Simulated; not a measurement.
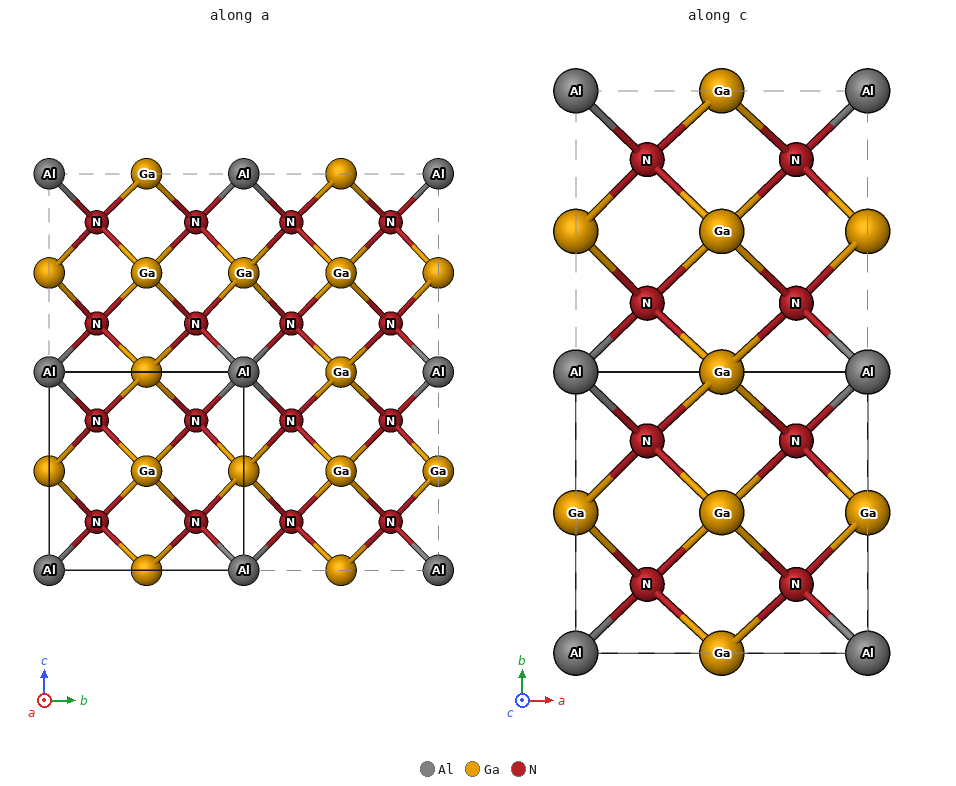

The figure gives a ball-and-stick picture of the atoms, viewed along the a axis and along the c axis. The picture spans 1×2×2 cells, one simulation cell being drawn with solid lines.

The program read this input:
```yaml
crystal:
  lattice:
    - [4.5488463935, 0.0, 0.0]
    - [0.0, 4.3818425109, 0.0]
    - [0.0, 0.0, 4.4653444522]
  atoms:
    - { symbol: Al, position: [0.0, 0.0, 0.0] }
    - { symbol: Ga, position: [0.5, 0.5, 0.0] }
    - { symbol: Ga, position: [0.5, 0.0, 0.5] }
    - { symbol: Ga, position: [0.0, 0.5, 0.5] }
    - { symbol: "N", position: [0.7553510553, 0.7553510553, 0.2446489447] }
    - { symbol: "N", position: [0.7553510553, 0.2446489447, 0.7553510553] }
    - { symbol: "N", position: [0.2446489447, 0.7553510553, 0.7553510553] }
    - { symbol: "N", position: [0.2446489447, 0.2446489447, 0.2446489447] }
basis:
  ecutwfc: 500
kpoints:
  mp_grid: { grid: [6, 6, 6] }
hamiltonian:
  xc: r2scan
scf:
  occupations: { method: gaussian, width: 0.05 }
output:
  forces: true
  stress: true
  eigenvalues: true
```
Run as:
```sh
dft run input.yaml --threads 2 --pin off --max-ram 5120MiB --backend cpu --events-out ev --progress --plain --runs-dir out
```

Calculation details: DFT r2SCAN, scalar-relativistic, plane waves, PAW; a cutoff energy of 500 eV, a 6×6×6 k-point grid, Gaussian smearing of 0.05 eV, no spin polarisation.

### How large a gap does the method give, if there is one?

A semiconductor at this level, with a gap of 2.73 eV on the k-mesh (the true edges may lie between mesh points, so the gap can be somewhat smaller).

### Give the pressure and its sign.

The computed pressure is 0.0 GPa, close to zero. The stress isn't hydrostatic: its largest component is 2.7 GPa in size.

The cell started as a structure listed in the Materials Project. The cell was then strained or its atoms displaced on purpose. It went into a calculation with the program.

Timing: the r2SCAN single point behind this (8 atoms in its input) needed 20 s (wall time) on 2 threads of Arm Neoverse V2, with a peak memory of 0.59 GiB. The host was shared, so the time is rough. The program was a development build.
